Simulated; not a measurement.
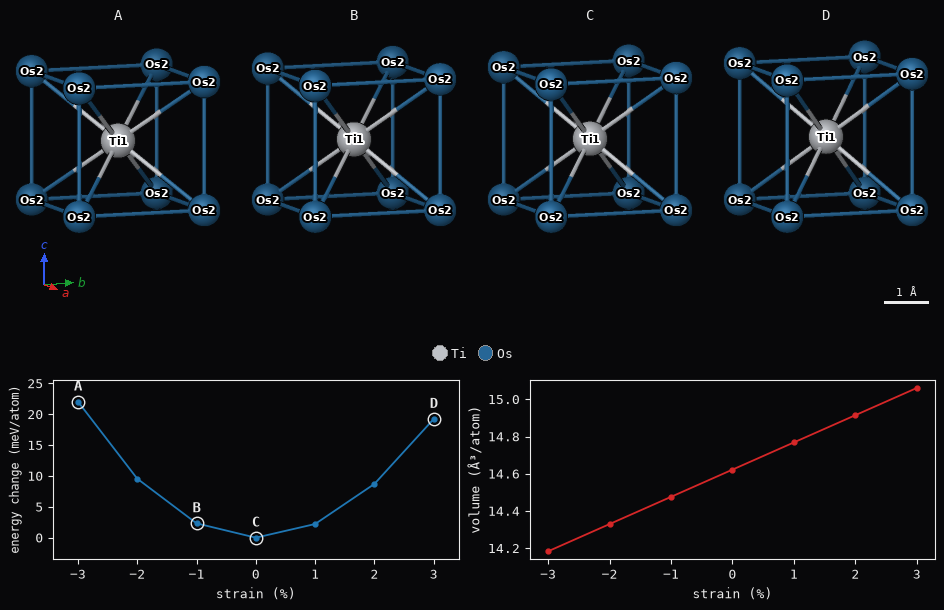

Members of a series of calculations on a crystal of TiOs (set up in Pm-3m), marked on the first curve. A ball-and-stick model of the cell of the calculation, seen slightly off an axis.

Level of theory: DFT r2SCAN, scalar-relativistic, plane waves, PAW. Set-up: plane-wave cutoff 500 eV; k-point mesh 14 × 14 × 14; occupations gaussian; smearing width 0.1 eV; no spin polarisation.

> Which kind of strain is it, and how does the structure respond?

Strain along c alone, the other axes held, atoms relaxed. A (strain −3.0 %): energy change 22.1 meV/atom, volume 14.18 Å³ per atom. B (strain −1.0 %): energy change 2.3 meV/atom, volume 14.48 Å³ per atom. C (strain 0.0 %): energy change 0.0 meV/atom, volume 14.62 Å³ per atom. D (strain 3.0 %): energy change 19.2 meV/atom, volume 15.06 Å³ per atom. The rest compares A with D. The volume changes by +6.2 %, with a = b unchanged at 3.081 Å, c 2.988 → 3.173 Å (+6.2 %). Some distances before and after: Ti–Ti 2.988 → 3.173 Å, Os–Os 2.988 → 3.173 Å, Os–Ti 2.642 → 2.695 Å.

Cost: 7 of the runs behind this (r2SCAN single point; inputs of 2 atoms) took 3.6 to 9.9 s of wall time each (median 9.7 s), on one thread (processor not recorded). The program was a development build.
